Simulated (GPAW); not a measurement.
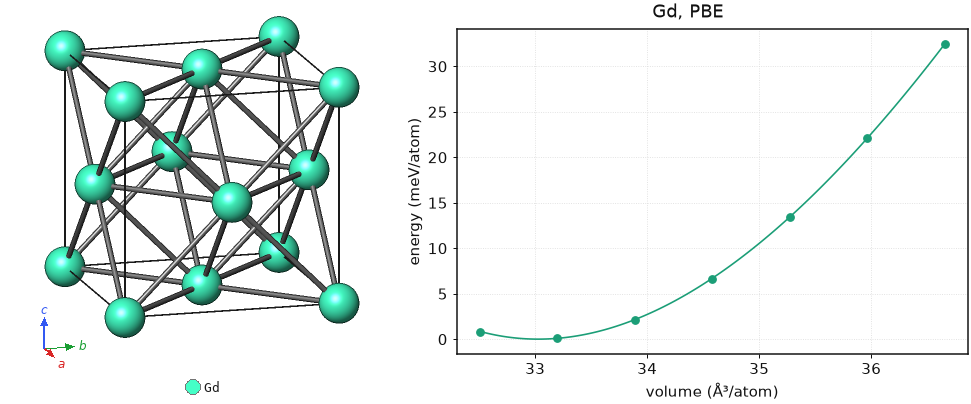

**Figure.** Energy against volume for Gd, space group Fm-3m (No. 225). The conventional cell is drawn beside the plot.

A third-order Birch–Murnaghan fit gives V0 = 33.03 Å³/atom, B0 = 32.2 GPa and B′ = 5.1. The energy is 0.85 meV/atom at volume 32.51 Å³/atom and 32.47 meV/atom at 36.65 Å³/atom; the lowest computed point is at volume 33.20 Å³/atom (0.12 meV/atom), and no other minimum shows.

Calculation (GPAW 26.7.0): PAW DFT in plane waves, on a grid or in atomic orbitals, collinear spins; energies at scaled volumes of the given cell, shape and fractions fixed, counted from the fit's minimum, third-order Birch-Murnaghan fit. Level: PBE, collinear spin.

k mesh 9×9×9; occupations Fermi–Dirac; smearing width 0.05 eV; potentials GPAW PAW data sets (gpaw data 1.2.1); wave cutoff 800 eV; program settings basis pw.

Cell as given: a = 3.657 Å, b = 3.657 Å, c = 3.657 Å, α = 60.00°, β = 60.00°, γ = 60.00°; 1 atom.

Limits of the calculation: compensation charges of f shells cut short.

Timing: the PBE equation of state behind this needed 10 min on one thread of Arm Neoverse V2. The host was shared with other jobs, which can slow a run.
